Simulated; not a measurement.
This input was run:

```yaml
crystal:
  lattice:
    - [0.0, 3.657, 3.657]
    - [3.657, 0.0, 3.657]
    - [3.657, 3.657, 0.0]
  atoms:
    - { symbol: Te, position: [0.0, 0.0, 0.0] }
    - { symbol: Na, position: [0.75, 0.75, 0.75] }
    - { symbol: Na, position: [0.25, 0.25, 0.25] }
kpoints:
  mp_grid: { grid: [6, 6, 6] }
  band_path:
    path:
      - [0.0, 0.0, 0.0]
      - [0.5, 0.0, 0.5]
      - [0.5, 0.25, 0.75]
      - [0.375, 0.375, 0.75]
      - [0.0, 0.0, 0.0]
      - [0.5, 0.5, 0.5]
      - [0.625, 0.25, 0.625]
      - [0.5, 0.25, 0.75]
    npoints: 6
scf:
  occupations: { method: fermi_dirac, width: 0.05 }
hamiltonian:
  xc: r2scan
  pseudopotentials: { kind: all_electron, lapw: { basis_error: 0.002 } }
output:
  forces: true
  stress: true
  eigenvalues: true
```

System: antifluorite-type Na₂Te, space group Fm-3m, 3 atoms in the primitive cell.

Computed with an electronic-structure code: r2SCAN, all-electron LAPW, no spin polarisation, no spin-orbit coupling, 6×6×6 k mesh, Fermi-Dirac smearing of 0.05 eV.

What does the calculation give for the electronic structure? The path is Γ–X–W–K–Γ–L–U–W.

A semiconductor. The gap along this path is 2.63 eV and direct: both edges lie at Γ. Three bands meet at the valence-band top at Γ: it is triply degenerate (spin aside). The top valence band spans 0.7 eV and the lowest conduction band 2.4 eV. The direct gaps are 4.48 eV at K, 2.63 eV at Γ and 4.48 eV at U.

Spin-orbit coupling is left out, which matters for Te. LDA, GGA and most meta-GGA functionals understate gaps.

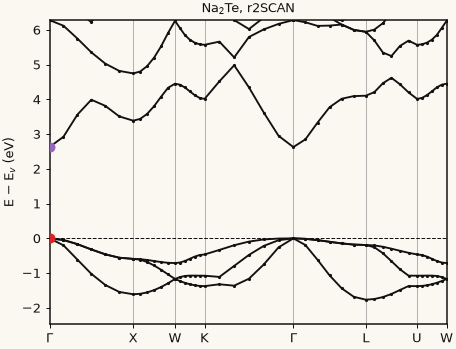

Band structure. Energies are counted from the top of the valence band. The path runs straight from each named point to the next. The path has few k points, so lines between them are rough.

Run time: a run of the r2SCAN band structure behind this (3 atoms in its input) took 5.1 s on 2 threads of Arm Neoverse V1, with a peak memory of 0.3 GiB. Launch command: `dft run input.yaml --threads 2 --pin off --max-ram 8192MiB --backend cpu --events-out ev --progress --plain --runs-dir out`. The host was shared, and the program was a development build.
